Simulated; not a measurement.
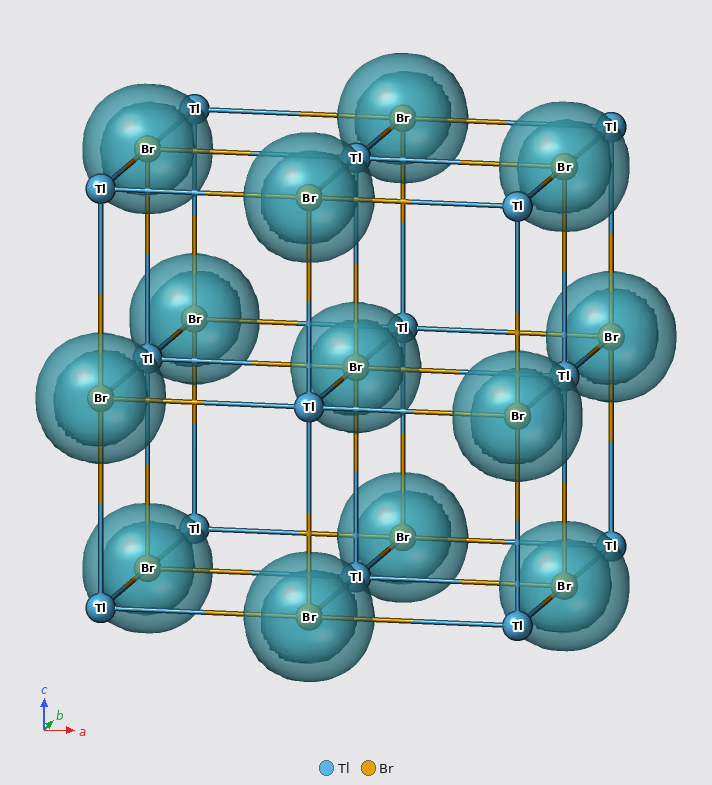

The picture shows: TlBr. Isosurface of the ELF at 0.85 (cyan), seen slightly off an axis. Only the valence region is drawn (cores and ρ < 0.01 e/Å³ removed). Sticks mark near contacts.

Space group Fm-3m; a cell that goes back to a database of computed crystals (as listed there, or changed since), not necessarily the ambient phase.

Theory: DFT PBE+D3(BJ), scalar-relativistic, plane waves, PAW.

In a PAW calculation such maps are meaningful between the atoms, not at the nuclei.

What do the ELF domains correspond to?

At this value the surface marks out four regions wrapped around Br (the valence shell of each), counted in one cell of 8 atoms. Any copies at cell faces, edges or corners count once. Along the contacts the grid gives the following. Tl–Br (3.39 Å): the ELF is about 0.10 at the midpoint: no localised pair shows between them.

Timing: the PBE+D3(BJ) single point behind this (8 atoms in its input) took 12 s on one thread of Arm Neoverse V1, with a peak memory of 0.49 GiB. The host was shared with other jobs. The program was a development build.
